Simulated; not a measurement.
System: Mo.

Input

```
crystal:
  lattice:
    - [0.0, 2.015, 2.015]
    - [2.015, 0.0, 2.015]
    - [2.015, 2.015, 0.0]
  atoms:
    - { symbol: Mo, position: [0.0, 0.0, 0.0] }
basis:
  ecutwfc: 420
kpoints:
  mp_grid: { grid: [18, 18, 18] }
hamiltonian:
  xc: pbe
scf:
  occupations: { method: gaussian, width: 0.1 }
output:
  forces: true
  stress: true
  eigenvalues: true
  write_density: true
  write_potential: true
  elf: true
  volumetric_format: npy
relax:
  adjacent_minimum: "off"
  f_tol: 0.005
  max_steps: 80
  cell: { stress_tol: 0.05 }
```

Launched as:

```sh
dft run input.yaml --threads 1 --pin off --max-ram 2560MiB --backend cpu --events-out ev --progress --plain --runs-dir out
```

Below, planes, directions and counts refer to the conventional cell (a = 4.00 Å, b = 4.00 Å, c = 4.00 Å, α = 90.00°, β = 90.00°, γ = 90.00°).

The fields are those of the relaxed geometry.

Space group Fm-3m; computed without spin polarisation.

Level of theory: DFT PBE, scalar-relativistic, plane waves, PAW.

### Predict the valence pseudo-density and electron localisation function between the atoms.

Mo–Mo (2.83 Å): ρ at the midpoint is about 0.32 e/Å³; the ELF is about 0.30 at the midpoint: no shared electron pair shows on this line.

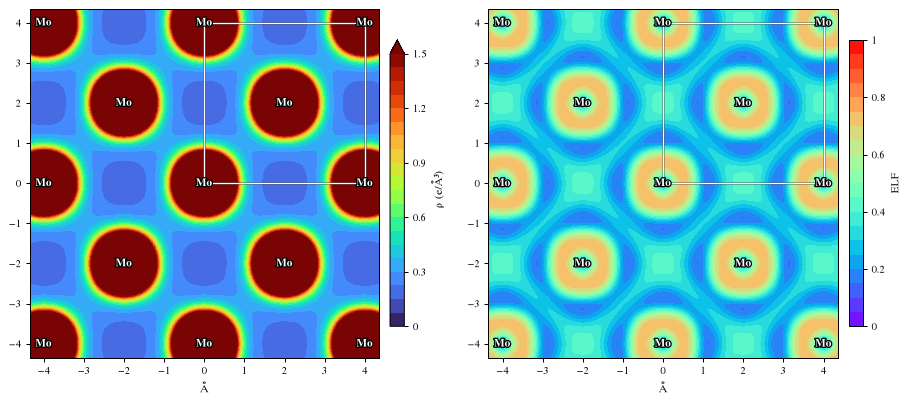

Computed valence pseudo-density and electron localisation function on the (100) plane of the conventional cell, in this order. 

The density is the valence pseudo-density of a PAW calculation; it isn't the true density close to the nuclei.

Time and hardware: the PBE cell relaxation behind this took 8.3 s of wall time on one thread of Intel Xeon Platinum 8488C (Sapphire Rapids). The host was shared with other jobs. The program was a development build.
